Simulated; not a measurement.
## Al8HO: single-point calculation

The run: single-point calculation of Al8HO (slab, 10 atoms in the cell). Method and program: DFT, PBEsol, plane waves, PAW, Ueff = 40 eV on Al p, no spin polarisation.

The structure derives from a Materials Project entry. Some settings of this run were made unusual or wrong on purpose.

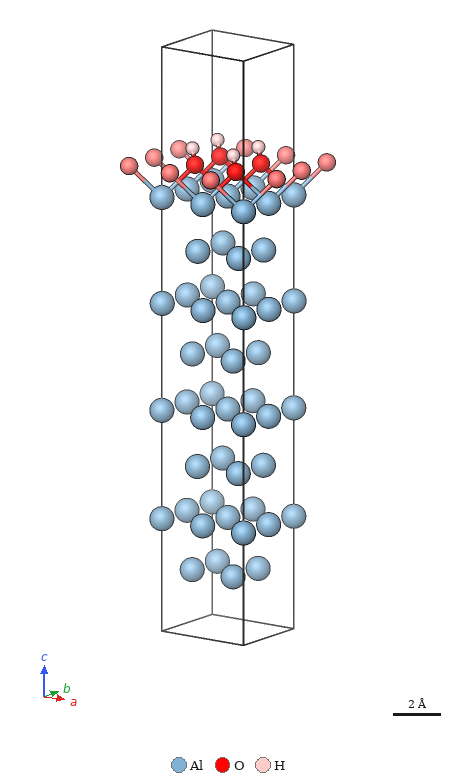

**Figure 1.** The input geometry (ball-and-stick view of the 2 × 2 repeat of the cell, with the vacuum cut short, seen slightly off an axis; neighbours outside the cell are drawn fainter). An atom can appear more than once, as a periodic image.

Outcome

```json
{"quantity": "outcome", "value": "converged"}
{"quantity": "electrons treated", "value": "31"}
{"quantity": "free energy", "value": "−4627.0149 eV"}
{"quantity": "Fermi energy", "value": "7.948 eV"}
{"quantity": "gap on the k-point mesh", "value": "none (metallic)"}
{"quantity": "largest force (length of the vector)", "value": "5.975 eV/Å"}
{"quantity": "hardware", "value": "2 threads of Intel Xeon @ 2.70GHz, 189 GiB of memory available, shared host"}
{"quantity": "wall time", "value": "60 s (CPU time 1.9 min)"}
{"quantity": "peak memory", "value": "0.95 GiB"}
```

What went wrong

The input was spoiled on purpose: an enormous or negative U (`hamiltonian.hubbard`). Such a U lies far outside the physical range. The run converged all the same; its numbers are those of the faulty input and shouldn't be used. Notes on the run: the density in the vacuum is higher than it should be, so vacuum levels may be off.

The input
```yaml
crystal:
  lattice:
    - [2.8362844922, 0.0, 0.0]
    - [-1.4181422461, 2.4562944226, 0.0]
    - [0.0, 0.0, 36.1937615421]
  atoms:
    - { symbol: Al, position: [0.3333333333, 0.6666666667, 0.2348471018] }
    - { symbol: Al, position: [0.0, 0.0, 0.2992376836] }
    - { symbol: Al, position: [0.6666666667, 0.3333333333, 0.3636282653] }
    - { symbol: Al, position: [0.0, 0.0, 0.4280188471] }
    - { symbol: Al, position: [0.3391271026, 0.6626593139, 0.4913574447] }
    - { symbol: Al, position: [0.018116257, -0.0161266995, 0.5554347054] }
    - { symbol: Al, position: [0.6860343427, 0.3143409092, 0.6197361655] }
    - { symbol: Al, position: [0.0023368263, -0.0001551292, 0.681154675] }
    - { symbol: O, position: [-0.4955795719, -0.5003086779, 0.7191882895] }
    - { symbol: H, position: [-0.6555883253, -0.344900427, 0.735889224] }
basis:
  ecutwfc: 420
kpoints:
  mp_grid: { grid: [12, 12, 1] }
hamiltonian:
  xc: pbesol
  hubbard: { sites: [{ species: Al, l: p, u_eff: 40.0 }] }
scf:
  occupations: { method: gaussian, width: 0.1 }
  max_iter: 80
output:
  forces: true
  eigenvalues: true
efield:
  axis: 3
  dipole_correction: true
  ramp_width: 0.04
```

Run as:
```bash
dft run input.yaml --threads 2 --pin off --max-ram 5120MiB --backend cpu --events-out ev --progress --plain --runs-dir out
```

The program's output
```
Al: projections on atomic orbitals take those of the free atom [Ne] 3s2 3p1, of charge +0.00 (hamiltonian.pseudopotentials.projection_atoms); the dataset's partial waves leave at most 3.3e-8 of an orbital's norm unspanned inside its sphere
O: projections on atomic orbitals take those of the free atom [He] 2s2 2p4, of charge +0.00 (hamiltonian.pseudopotentials.projection_atoms); the dataset's partial waves leave at most 1.9e-8 of an orbital's norm unspanned inside its sphere
H: projections on atomic orbitals take those of the free atom 1s1, of charge +0.00 (hamiltonian.pseudopotentials.projection_atoms); the dataset's partial waves leave at most 1.2e-11 of an orbital's norm unspanned inside its sphere
Engine: dft, x86_64-unknown-linux-gnu
Pseudopotentials: kind: paw
Pseudopotential: Al, paw, valence charge 3, recommended cutoff 420 eV (normal), Al.paw
Pseudopotential: O, paw, valence charge 6, recommended cutoff 420 eV (normal), O.paw
Pseudopotential: H, paw, valence charge 1, recommended cutoff 420 eV (normal), H.paw
Functional definition: PBEsol
  exchange = pbesol_x
  correlation = pbesol_c
Crystal: 10 atoms, lattice volume = 252.153 Å³
Basis set: ecut = 420 eV, 4957 PW (Γ), exchange–correlation on 40×40×486 points (8 copies of the dense FFT grid, shifted against one another)
Bands: 26, of which v1, the nominal top of the filled ones, is band 16 counted from 1 (15 counted from 0)
Symmetry: 1 space group operations
Space group: P1 (ITA 1), of the structure as read, at distance tolerance 6.3e-5 Å
k-points: 74 of 144 (time reversal used)
Non-local potential: Al, projectors of the file, l = 0: 2, l = 1: 2, l = 2: 1
Non-local potential: O, projectors of the file, l = 0: 2, l = 1: 2, l = 2: 1
Non-local potential: H, projectors of the file, l = 0: 2, l = 1: 1
PAW form: soft (Blöchl's): semilocal exchange-correlation on the pseudo side does not see the compensation charge
PAW frozen core: Al, regenerated for the run's functional, and the local potential with it (the file was generated under x = pbe(κ = 0.804, μ = 0.2195149727645171), c = pbe(β = 0.06672455060314922))
PAW frozen core: O, regenerated for the run's functional, and the local potential with it (the file was generated under x = pbe(κ = 0.804, μ = 0.2195149727645171), c = pbe(β = 0.06672455060314922))
PAW one-centre angular grid: Al, 110 points (default); XC on 64 Gauss nodes
PAW one-centre angular grid: O, 110 points (default); XC on 64 Gauss nodes
PAW one-centre angular grid: H, 110 points (default); XC on 64 Gauss nodes
Initial density: superposition of atomic densities (neutral atoms: chi_scale 0, normalization atom)
Initial wavefunctions: pseudopotential atomic-orbital guess
Functional: x = pbesol(κ = 0.804, μ = 0.12345679012345678), c = pbesol(β = 0.046)
SCF iter   1: F=—  HF=-4620.725141 eV  |F-HF|=—  |Δ(HF+E_count)|=         —  Δρ=8.55e-2  dr2=3.97e2  ethr=3.10e-3  p=-0.000 e·Å  D=-3.48e-8 V/Å  ΔV_dip=0.00 eV  dr2_dipole=1.77e2  V_vac-E_F(+/−)=-0.74/-0.74 eV  ⟨swp⟩=15.9  Hψ=21132  notcnv=0
efield: sawtooth ramp at fractional position 0.9654 (placed from the atoms, in the widest stretch of the axis that holds none; the zero of the levels goes with the place), width 0.0400; the density the first Hamiltonian is built on has a dipole p = -0.000 e·Å; the dipole correction subtracts the counter field D = -3.48e-8 V/Å, which shifts the + side's vacuum level by +0.00 eV against the − side's; the planar-averaged density in the ramp window peaks in size at 1.5e-7 e/Å³
preconditioner: auto → LDOS  [metal: Δε(μ)=0.008 eV  Ē_g=9.360 eV  σ=0.100 eV  W_gap=0.05  n_scr=22 (ndim 8)  ℏωp=12.0 eV  f_vac=0.390  D(μ)=5.05/eV (n_scr^D=20)  β→1.0]
SCF iter   2: F=—  HF=-4628.837351 eV  |F-HF|=—  |Δ(HF+E_count)|=    8.11e0  Δρ=6.48e-2  dr2=1.78e1  ethr=3.10e-3  p=-0.001 e·Å  D=-4.72e-4 V/Å  ΔV_dip=0.02 eV  dr2_dipole=6.77e0  V_vac-E_F(+/−)=-0.15/-0.15 eV  ⟨swp⟩=8.5  Hψ=9559  notcnv=0  defer=246
SCF iter   3: F=—  HF=-4628.486441 eV  |F-HF|=—  |Δ(HF+E_count)|=   3.51e-1  Δρ=4.41e-2  dr2=5.14e0  ethr=3.10e-3  p=0.012 e·Å  D=8.91e-3 V/Å  ΔV_dip=-0.32 eV  dr2_dipole=1.82e0  V_vac-E_F(+/−)=1.60/1.87 eV  ⟨swp⟩=6.6  Hψ=8462  notcnv=0  defer=262
SCF iter   4: F=—  HF=-4627.088108 eV  |F-HF|=—  |Δ(HF+E_count)|=    1.40e0  Δρ=1.23e-2  dr2=3.76e-1  ethr=3.10e-3  p=-0.051 e·Å  D=-3.63e-2 V/Å  ΔV_dip=1.31 eV  dr2_dipole=2.64e-2  V_vac-E_F(+/−)=5.32/4.04 eV  ⟨swp⟩=5.0  Hψ=6661  notcnv=0  defer=275
SCF iter   5: F=—  HF=-4627.013179 eV  |F-HF|=—  |Δ(HF+E_count)|=   7.49e-2  Δρ=2.26e-3  dr2=4.36e-2  ethr=1.21e-3  p=0.046 e·Å  D=3.32e-2 V/Å  ΔV_dip=-1.20 eV  dr2_dipole=1.56e-2  V_vac-E_F(+/−)=2.41/3.62 eV  ⟨swp⟩=5.0  Hψ=4432  notcnv=0  defer=277
SCF iter   6: F=—  HF=-4627.019393 eV  |F-HF|=—  |Δ(HF+E_count)|=   6.21e-3  Δρ=7.68e-4  dr2=2.52e-2  ethr=1.41e-4  p=0.087 e·Å  D=6.24e-2 V/Å  ΔV_dip=-2.26 eV  dr2_dipole=9.46e-3  V_vac-E_F(+/−)=1.26/3.52 eV  ⟨swp⟩=4.7  Hψ=4511  notcnv=0  defer=262
SCF iter   7: F=—  HF=-4627.015798 eV  |F-HF|=—  |Δ(HF+E_count)|=   3.59e-3  Δρ=5.38e-4  dr2=1.04e-2  ethr=8.13e-5  p=0.067 e·Å  D=4.78e-2 V/Å  ΔV_dip=-1.73 eV  dr2_dipole=1.86e-3  V_vac-E_F(+/−)=1.81/3.53 eV  ⟨swp⟩=3.5  Hψ=2765  notcnv=0  defer=262
SCF iter   8: F=—  HF=-4627.015156 eV  |F-HF|=—  |Δ(HF+E_count)|=   6.42e-4  Δρ=2.13e-4  dr2=2.47e-3  ethr=3.35e-5  p=0.062 e·Å  D=4.42e-2 V/Å  ΔV_dip=-1.60 eV  dr2_dipole=3.11e-4  V_vac-E_F(+/−)=1.95/3.55 eV  ⟨swp⟩=2.9  Hψ=2270  notcnv=0  defer=255
SCF iter   9: F=—  HF=-4627.014885 eV  |F-HF|=—  |Δ(HF+E_count)|=   2.71e-4  Δρ=1.99e-4  dr2=2.09e-4  ethr=7.96e-6  p=0.052 e·Å  D=3.77e-2 V/Å  ΔV_dip=-1.36 eV  dr2_dipole=9.60e-6  V_vac-E_F(+/−)=2.19/3.56 eV  ⟨swp⟩=3.5  Hψ=3851  notcnv=0  defer=255
SCF iter  10: F=—  HF=-4627.014859 eV  |F-HF|=—  |Δ(HF+E_count)|=   2.66e-5  Δρ=6.10e-5  dr2=2.93e-5  ethr=6.73e-7  p=0.054 e·Å  D=3.86e-2 V/Å  ΔV_dip=-1.40 eV  dr2_dipole=9.36e-6  V_vac-E_F(+/−)=2.16/3.55 eV  ⟨swp⟩=3.1  Hψ=3507  notcnv=0  defer=236
SCF iter  11: F=—  HF=-4627.014922 eV  |F-HF|=—  |Δ(HF+E_count)|=   6.28e-5  Δρ=2.19e-5  dr2=4.14e-6  ethr=9.46e-8  p=0.053 e·Å  D=3.81e-2 V/Å  ΔV_dip=-1.38 eV  dr2_dipole=2.57e-6  V_vac-E_F(+/−)=2.18/3.55 eV  ⟨swp⟩=2.7  Hψ=2873  notcnv=0  defer=235
SCF iter  12: F=—  HF=-4627.014923 eV  |F-HF|=—  |Δ(HF+E_count)|=   1.17e-6  Δρ=8.54e-6  dr2=3.91e-7  ethr=1.34e-8  p=0.053 e·Å  D=3.79e-2 V/Å  ΔV_dip=-1.37 eV  dr2_dipole=1.24e-7  V_vac-E_F(+/−)=2.18/3.55 eV  ⟨swp⟩=2.9  Hψ=2863  notcnv=0  defer=234
SCF iter  13: F=-4627.014923 eV  HF=-4627.014923 eV  |F-HF|=5.31e-8  |Δ(HF+E_count)|=   5.75e-8  Δρ=3.28e-6  dr2=8.38e-8  ethr=3.23e-10  p=0.053 e·Å  D=3.78e-2 V/Å  ΔV_dip=-1.37 eV  dr2_dipole=1.38e-9  V_vac-E_F(+/−)=2.18/3.55 eV  ⟨swp⟩=31.3  Hψ=22759  notcnv=0
WARN: efield: at this solve's end the planar-averaged density reaches 1.46e-5 e/Å³ inside the ramp window [0.9377, 0.0330] (bound 1e-5 e/Å³); the window's nearer edge stands 7.31 Å from this solve's nearest atom along the axis. Its work functions, free energy, forces, stress, dipole, levels and responses can be off, and this figure does not tell by how much. A short vacuum, a low `basis.ecutwfc` or `basis.ecutrho_ratio` and negative occupations (`scf.occupations.method`) can put density there. See the manual's quickstart, § The vacuum guard
SCF 1 converged in 13 iterations: F = -4627.014923 eV  dr2 = 8.38e-8
  greatest PAW one-centre occupation: 0.893 electrons in one spin orbital (limit 2), on the O atom at site 8 (counted from 0), in its partial waves of l = 0
```

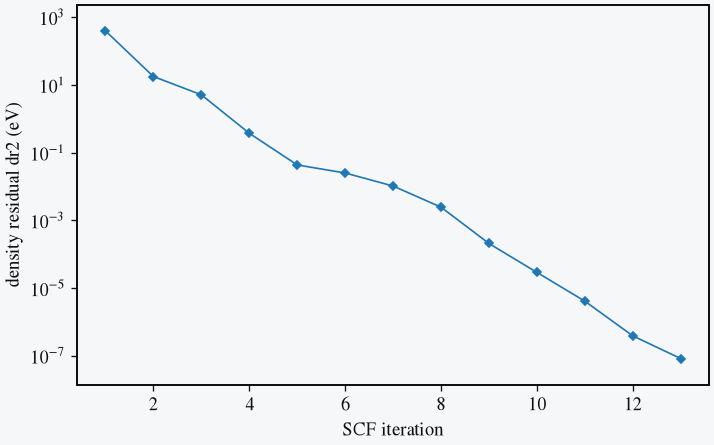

**Figure 2.** Convergence of the self-consistent field: density residual dr2 against the SCF iteration. The residual falls at every step.

```
SCF converged after 13 iterations
Free energy (F): -4627.014923 eV
Harris-Foulkes:  -4627.014923 eV  (|F-HF|=5.31e-8)
Internal energy: -4626.996083 eV  (E = F + TS)
E sigma→0 (E₀):  -4627.005503 eV
Entropy (-TS):   -0.018839 eV (-1.884 meV/atom)
Fermi energy:    7.947818 eV
Dipole field:    D = 0.037798 V/Å  (p = 0.052670 e·Å, saw-weighted, corrected)
Work function:   Φ+ = 2.1810 eV   Φ− = 3.5489 eV
Levels:          The Fermi level and band energies are counted from a zero that moves with the ramp; work functions are not
Vacuum region:   at the solve's end the planar-averaged density reaches 1.46e-5 e/Å³ inside the ramp window [0.9377, 0.0330] (bound 1e-5 e/Å³)
--- Per-component energies (eV) ---
  E_band       = -4.927144
  E_kinetic    = 492.982214
  E_local      = -13839.131453  (includes V_loc(G=0)·N_el)
  E_nonlocal   = 164.393234
  E_hartree    = 6780.811618
  E_xc         = -402.713720
  E_vxc        = -342.845085  (∫ρ·V_xc dr)
  E_hubbard    = 31.537887  (on-site DFT+U / exact-exchange correction)
  E_vhub       = 30.115028  (the Hubbard potential's part of the band-sum identity)
  E_paw        = -3794.090045  (= ΣΔE_a)
  E_vpaw       = -70.643081  (= ΣTr[D̂ρ^β])
  E_aug_tail   = 0.001340  (compensation charges beyond the density's cutoff)
  E_efield     = 0.000995  (sawtooth field / dipole correction)
  E_vefield    = -1.400040  (∫n·V_field dr)
  E_ewald      = 5939.023446
  E_core_change = 0.188400  (= ΣΔE_core)
  E_smearing   = -0.018839  (= −TS)
  E_closure    = -0.000000  (closes the sum)
  Σ components = -4627.014923   (vs F -4627.014923, Δ=0.00e0)
--- Forces (eV/Å), atoms counted from 1 ---
  atom   1  Al     0.01431737    -0.00879303    -5.97504476
  atom   2  Al    -0.00883059     0.00465623    -0.05708054
  atom   3  Al    -0.03808571     0.02138436    -0.09819611
  atom   4  Al     0.06673056    -0.03206005    -0.13893416
  atom   5  Al    -0.00859955     0.00311123     0.13767819
  atom   6  Al    -0.12967430     0.06809684     0.31018487
  atom   7  Al    -0.07111710     0.05192839    -0.16333414
  atom   8  Al    -0.11989200     0.07015828     4.33843433
  atom   9  O     -0.17863962     0.09045510     2.22798873
  atom  10  H      0.47391135    -0.26900796    -0.58179585
  max |Σ_I F_I| component: 1.20e-4 eV/Å
--- Band table (eV; the first three rows and the last of 74) ---
  k-point 0: bands = ["-14.2110", "-11.3950", "-8.7831", "-6.7871", "-5.8075", "-5.6262", "-5.5120", "-5.3153", "-4.5873", "1.0515", "3.4346", "3.6564", "7.7710", "9.6628", "10.3282", "10.3658", "10.3684", "10.4191", "10.5925", "10.6255", "10.6507", "10.6659", "10.9377", "10.9569", "10.9615", "11.2333"]
  k-point 1: bands = ["-13.5582", "-9.0440", "-7.3027", "-5.8606", "-5.0270", "-4.8305", "-4.7601", "-4.5621", "-4.0597", "1.0388", "3.2247", "3.8448", "7.8783", "9.1908", "9.3180", "9.6016", "9.9150", "9.9979", "10.3507", "10.6116", "10.8266", "10.9045", "11.0006", "11.1016", "11.3260", "11.4558"]
  k-point 2: bands = ["-13.0412", "-6.1352", "-5.2380", "-4.3736", "-3.7311", "-3.4241", "-3.2287", "-3.0785", "-3.0420", "0.7339", "2.9332", "4.1465", "7.3890", "7.6542", "7.8738", "8.2338", "8.7317", "9.1959", "9.9836", "10.2117", "10.6806", "10.8973", "11.1720", "11.4076", "11.6568", "11.9345"]
  k-point 73: bands = ["-13.3370", "-5.0957", "-4.3751", "-3.9924", "-3.3954", "-2.4815", "-1.8519", "-1.6425", "-1.3856", "0.5618", "2.9011", "4.0168", "4.9663", "5.2809", "5.6806", "6.9237", "7.6283", "7.8251", "8.1854", "8.5868", "8.9675", "10.0622", "10.5076", "10.6292", "11.2819", "11.8013"]
Occupation matrices written to [file]
```
